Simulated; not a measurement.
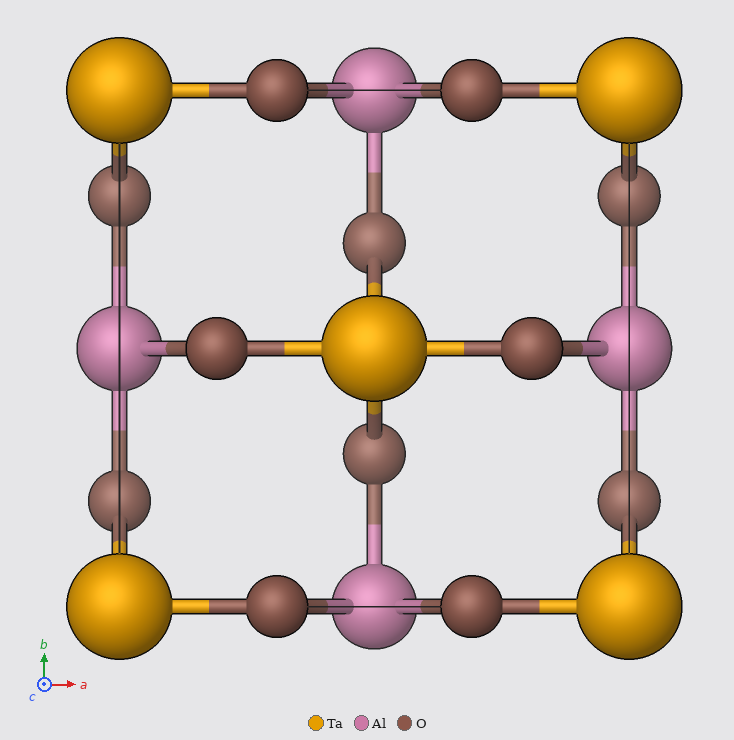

Shown here is a ball-and-stick view of the crystal, taken along the c axis. The frame is the conventional unit cell; atoms at its boundary are shown with their periodic copies.

Edges and angles: a = 6.314 Å, b = 6.394 Å, c = 2.965 Å, α = 90.00°, β = 90.00°, γ = 90.00°.

The composition is TaAlO4.

Question: Identify the Bravais lattice.

Answer: Base-centred orthorhombic.

Question: Describe the bonded network.

Answer: The bonds build a three-dimensional framework.

It derives from a structure listed in the Materials Project. It was relaxed at fixed volume with DFT PBE, scalar-relativistic, plane waves, PAW.

At this level of theory the cell isn't at rest (compressed, at 15 GPa), so its distances can differ from those at equilibrium, the more so the softer the solid.

The PBE fixed-volume relaxation behind this (6 atoms in its input) took 40 s of wall time on one thread (processor not recorded). The program was a development build.
